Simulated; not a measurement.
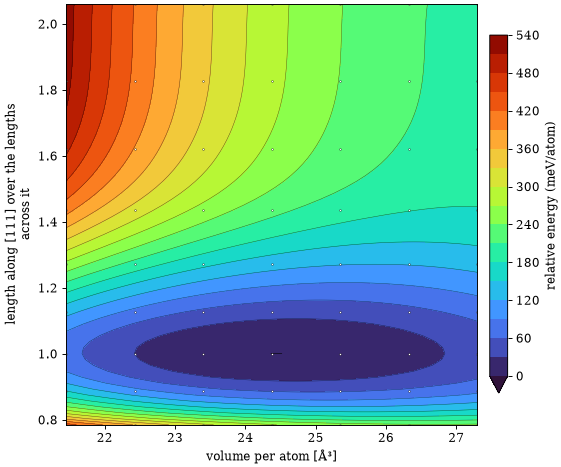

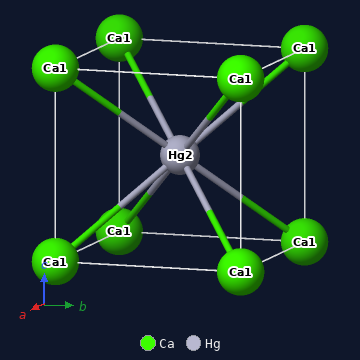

Energy landscape of CaHg (Pm-3m, No. 221; 2 atoms in the cell). The energy is mapped over volume and the cell's shape. Coordinates scanned: (1) volume per atom; (2) length along [111] over the lengths across it, relative to the cubic cell. Nothing is relaxed (symmetry fixes all fractional coordinates). The grid has 7 × 9 points. Points are written as (first, second). Energies: meV/atom, counted from the lowest grid point. Method: DFT LDA, scalar-relativistic, plane waves, PAW. Settings: cutoff 420 eV, k-mesh 14×14×14, gaussian smearing 0.15 eV, no spin polarisation.

The picture shows filled contours, dots at the grid points. Between grid points the surface is interpolated. The second picture is the structure at the lowest point

Q: What does the map say about the system?

A: The lowest grid point is at (24.38 Å³, 1.000). It is the only kind of minimum in the scanned range. The highest grid point, (21.45 Å³, 2.062), lies 524 meV/atom above the lowest.

The whole map (63 points run) took 22 min on 1 thread of Arm Neoverse N1, on a shared host.
